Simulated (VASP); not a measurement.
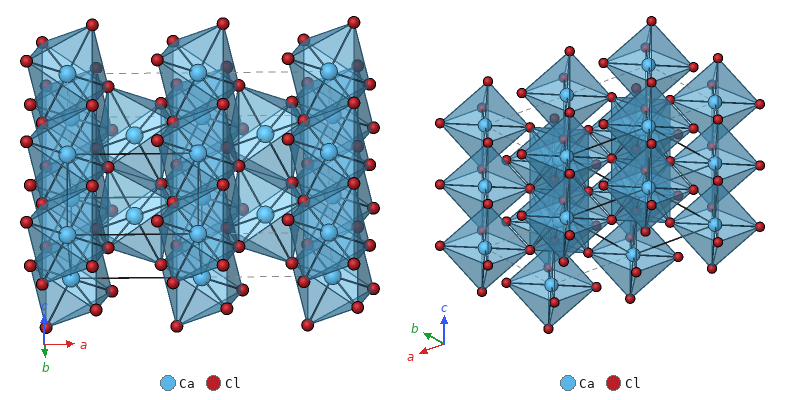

Polyhedra are drawn about Ca (bonds: Ca–Cl below 3.1 Å); other atoms are plain spheres. Two views of the same piece.

CaCl₂ (space group P4_2/mnm, No. 136): the end point of a relaxation with VASP Kohn-Sham DFT of a periodic cell, rev-vdW-DF2, VASP PAW PBE potentials, recommended (VASP 6.6.1).

Sharing among the drawn polyhedra:

```
site        polyhedron  corner-sharing neighbours  edge-sharing  face-sharing  bond (Å)
  Ca  CaCl6 octahedron                          8             2             0      2.73
```

They form a three-dimensional framework of corner- and edge-sharing octahedra.

Run time: the rev-vdW-DF2 cell relaxation behind this (6 atoms in its input) took 19 min of wall time on one MPI rank of Intel Xeon Platinum 8259CL (Skylake/Cascade Lake). The host was shared with other jobs.
